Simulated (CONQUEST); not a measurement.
## SiC: single-point calculation at one volume of an equation of state

The run: single-point calculation at one volume of an equation of state of SiC (P6₃mc, 8 atoms in the cell). Method and program: Kohn-Sham DFT of a periodic cell, PBEsol, PseudoDojo NC PBEsol, no spin polarisation (CONQUEST 1.3).

The structure derives from an entry of the Crystallography Open Database. It belongs to a series of runs on one base structure; here: volume scaled by 0.98.

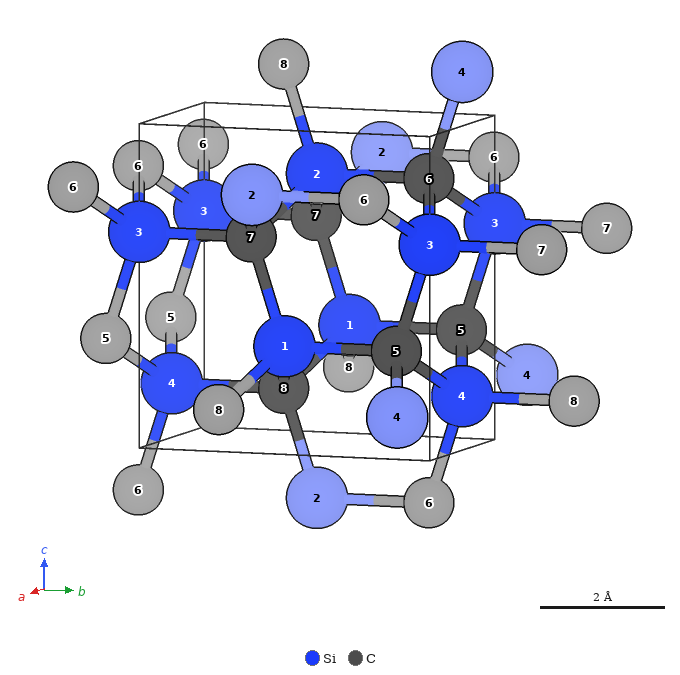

*The structure as given in the input (ball-and-stick view of the cell of the calculation, seen slightly off an axis; neighbours outside the cell are drawn fainter; atoms are numbered from 1 in the order of the input). An atom can appear more than once, as a periodic image.*

## The input
```
IO.Title SiC
IO.Coordinates coords.dat
IO.FractionalAtomicCoords T
IO.Iprint 2
IO.Iprint_init 1
General.NumberOfSpecies 2
General.PseudopotentialType hamann
AtomMove.TypeOfRun static
AtomMove.FullStress T
Grid.PointsAlongX 32
Grid.PointsAlongY 48
Grid.PointsAlongZ 60
DM.SolutionMethod diagon
Diag.MPMesh T
Diag.GammaCentred T
Diag.MPMeshX 9
Diag.MPMeshY 5
Diag.MPMeshZ 5
Diag.kT 0.00183747
minE.SCTolerance 1e-6
SC.MaxIters 100
IO.AtomChargeOutput T
%block ChemicalSpeciesLabel
1 28.090 Si
2 12.010 C
%endblock
```

Run on 1 thread of Intel Xeon @ 2.50GHz (Skylake/Cascade Lake), 189 GiB of memory available, shared host.

Command:
```bash
OMP_NUM_THREADS=1 Conquest
```

## Log
```
Simulation cell dimensions:     5.7738 a0 x     9.4753 a0 x    10.0005 a0

      Atomic coordinates (a0)
         Atom         X         Y         Z  Species
            1    0.0000    4.7377    3.3335        1
            2    2.8869    4.7377    8.3337        1
            3    0.0000    0.0000    6.6670        1
            4    2.8869    0.0000    1.6667        1
            5    0.0000    8.3857    3.3335        2
            6    2.8869    8.3857    8.3337        2
            7    0.0000    3.6480    6.6670        2
            8    2.8869    3.6480    1.6667        2

         Monkhorst-Pack mesh:   9 x   5 x   5 gamma-centred
        This calculation includes non-local pseudopotentials,
         with a maximum core radius of      7.03599865

    Job title: SiC
    Job to be run: static calculation

    Ground state search:
      Support functions represented with PAO basis
      1:1 PAO to SF mapping
      Non-spin-polarised electrons
      Solving for the K matrix using diagonalisation
      Using Fermi-Dirac smearing

    Integration grid size:     32 x   48 x   60

    Integration grid spacing:  0.180 a0 x 0.197 a0 x 0.167 a0

    Number of species:  2
    --------------------------------------------------------
    |   #  mass (au)  Charge (e)  SF Rad (a0)  NSF  Label  |
    --------------------------------------------------------
    |   1     28.090       4.000        7.304   13  Si     |
    |   2     12.010       4.000        6.514   13  C      |
    --------------------------------------------------------
          SCF tolerance:                 0.00000100
          SCF iterations:               100

    LibXC version:  6. 2. 2
    Using the GGA functional Perdew, Burke & Ernzerhof SOL
    Using the GGA functional Perdew, Burke & Ernzerhof SOL

           radial cut-off to be used is taken to be max PAO cut-off radius for this species:    7.035999

           greatest ang. mom. for making density from PAOs:  2

           radial cut-off to be used is taken to be max PAO cut-off radius for this species:    6.247137

           greatest ang. mom. for making density from PAOs:  2
    Minimum blocs/proc is     1440. Maximum blocs/proc is     1440
    set_atom_dens: In set_atomic_density, electrons :      32.000000000000
 matrix_size & matrix_size_padH =          104         104

    Screened ion int: energy:     -25.180520012660 Ha

    new_SC_potl: Starting.  Tolerance:  0.10000E-05

    PulayMixSC: Starting Pulay mixing, A_up =  0.500 A_dn =  0.500
    PulayMixSC: Spin non-polarised calculation.
          Harris-Foulkes Energy            :       -41.221725515927623 Ha
          (TS=0 as O(N) or entropic contribution is negligible)
          DFT Total Energy                 :       -40.638204780625536 Ha
          Total number of electrons        :        31.999999999999474
    PulayMixSC: Pulay iteration     1 residual:              0.11251E-01
          Harris-Foulkes Energy            :       -40.975518132221353 Ha
          (TS=0 as O(N) or entropic contribution is negligible)
          DFT Total Energy                 :       -40.954672356652317 Ha
          Total number of electrons        :        32.000019832733940
    PulayMixSC: Pulay iteration     2 residual:              0.33371E-02
          Harris-Foulkes Energy            :       -40.965917216100252 Ha
          (TS=0 as O(N) or entropic contribution is negligible)
          DFT Total Energy                 :       -40.965070856911723 Ha
          Total number of electrons        :        32.000027429923371
    PulayMixSC: Pulay iteration     3 residual:              0.12848E-02
          Harris-Foulkes Energy            :       -40.965157489827746 Ha
          (TS=0 as O(N) or entropic contribution is negligible)
          DFT Total Energy                 :       -40.965145332423148 Ha
          Total number of electrons        :        32.000038017187606
    PulayMixSC: Pulay iteration     4 residual:              0.62477E-04
          Harris-Foulkes Energy            :       -40.965149201881047 Ha
          (TS=0 as O(N) or entropic contribution is negligible)
          DFT Total Energy                 :       -40.965148265838323 Ha
          Total number of electrons        :        32.000038309849124
    PulayMixSC: Pulay iteration     5 residual:              0.22725E-04
          Harris-Foulkes Energy            :       -40.965148738611276 Ha
          (TS=0 as O(N) or entropic contribution is negligible)
          DFT Total Energy                 :       -40.965148724492394 Ha
          Total number of electrons        :        32.000038540738323
    PulayMixSC: Pulay iteration     6 residual:              0.24450E-05
          Harris-Foulkes Energy            :       -40.965148731431974 Ha
          (TS=0 as O(N) or entropic contribution is negligible)
          DFT Total Energy                 :       -40.965148731473064 Ha
          Total number of electrons        :        32.000038540443839
    PulayMixSC: Pulay iteration     7 residual:              0.23449E-06
    PulayMixSC: Reached SCF tolerance of  0.23449E-06 after      7 iterations
      | Number of electrons      =        32.000039
      |* band energy as 2Tr[K.H] =       -15.540208124280056 Ha
      |  screened ion-ion energy =       -25.180520012659553 Ha
      |  Ha correction           =        -1.541699388544123 Ha
      |  XC correction           =         1.297280521716216 Ha
      |* Harris-Foulkes energy   =       -40.965148731431974 Ha
      |* DFT total energy        =       -40.965148731473064 Ha
      |  estimated accuracy      =         0.000000000041091 Ha

    force: Forces on atoms (Ha/a0)
    force:  Atom   X              Y              Z
    force:     1  -0.0000000000   0.0161971899  -0.0000077131
    force:     2  -0.0000000000   0.0161971899  -0.0000077131
    force:     3  -0.0000000000   0.0161971899   0.0000077131
    force:     4  -0.0000000000   0.0161971899   0.0000077131
    force:     5  -0.0000000000  -0.0162529305   0.0000446422
    force:     6  -0.0000000000  -0.0162529305   0.0000446422
    force:     7   0.0000000000  -0.0162529305  -0.0000446422
    force:     8  -0.0000000000  -0.0162529305  -0.0000446422

    force: Maximum force :        0.01625293(Ha/a0) on atom         7 in y direction
    force: Force Residual:        0.01622512 Ha/a0
    force: Total stress:         -9.79304360     0.00000000     0.00000000 GPa
                             0.00000000    -4.03114658     0.00000000
                             0.00000000     0.00000000    -9.73710047
    force: Average pressure:      7.85376355 GPa

    force: Finished force
    get_E_and_F: Change in energy during last step of electronic optimisation:  0.71793E-08

    BIBLIOGRAPHY: Please consider citing the following references in the conquest.bib file

    CONQUEST:         Bowler2002pt, Miyazaki2004, Nakata2020
    Basis:            Bowler2019
    DM:               Bowler:2006xr
    Pseudopotentials: Hamann2013, Bowler2019
    XC references from LibXC:
```

## File coords.dat
```
    5.7737843198     0.0000000000     0.0000000000
    0.0000000000     9.4753131488     0.0000000000
    0.0000000000     0.0000000000    10.0004877934
8
  0.0000000000   0.5000000000   0.3333333330 1 T T T
  0.5000000000   0.5000000000   0.8333333330 1 T T T
  0.0000000000   0.0000000000   0.6666666670 1 T T T
  0.5000000000   0.0000000000   0.1666666670 1 T T T
  0.0000000000   0.8850000000   0.3333333330 2 T T T
  0.5000000000   0.8850000000   0.8333333330 2 T T T
  0.0000000000   0.3850000000   0.6666666670 2 T T T
  0.5000000000   0.3850000000   0.1666666670 2 T T T
```

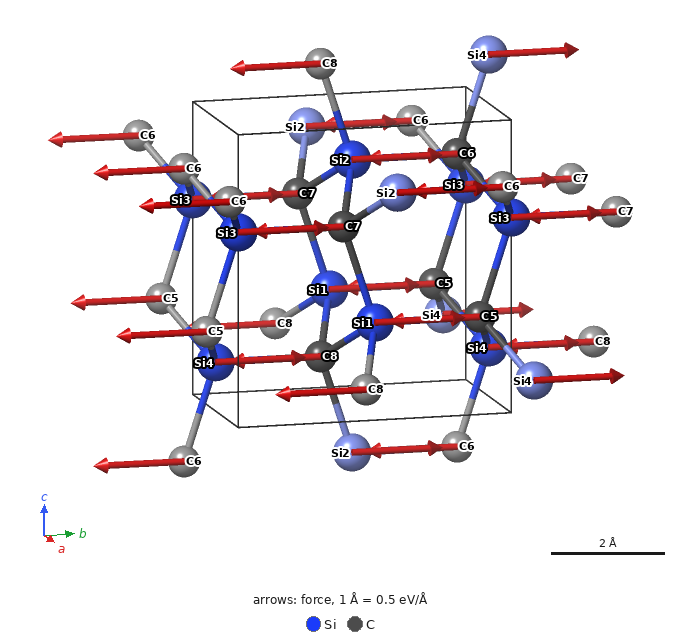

*Forces on the atoms as red arrows (ball-and-stick view of the cell of the calculation, seen slightly off an axis; neighbours outside the cell are drawn fainter; atoms are numbered from 1 in the order of the input).*

The largest act on all 4 C atoms (0.84 eV/Å); all 4 Si atoms (0.83 eV/Å). The geometry is not a stationary point of this energy.

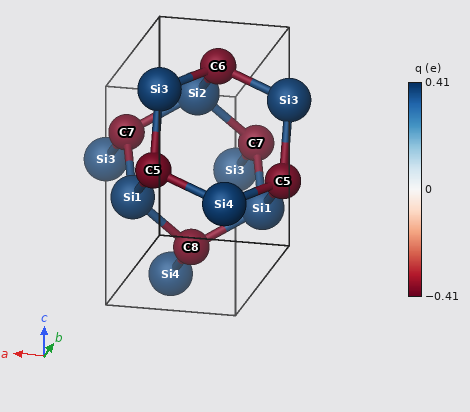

*Mulliken charges, as the colour of each atom (ball-and-stick view of the cell of the calculation, seen at an oblique angle; atoms are numbered from 1 in the order of the input).*

By element: Si +0.39 and C −0.39 e.

## Key numbers

- outcome: converged
- space group (tolerance 0.01 Å): P6₃mc (186)
- electrons treated: 32
- free energy: −1114.7185 eV
- gap on the k-point mesh: 2.06 eV
- pressure: 7.85 GPa
- largest force (length of the vector): 0.836 eV/Å
- wall time: 4.3 min
- peak memory: 1 GiB
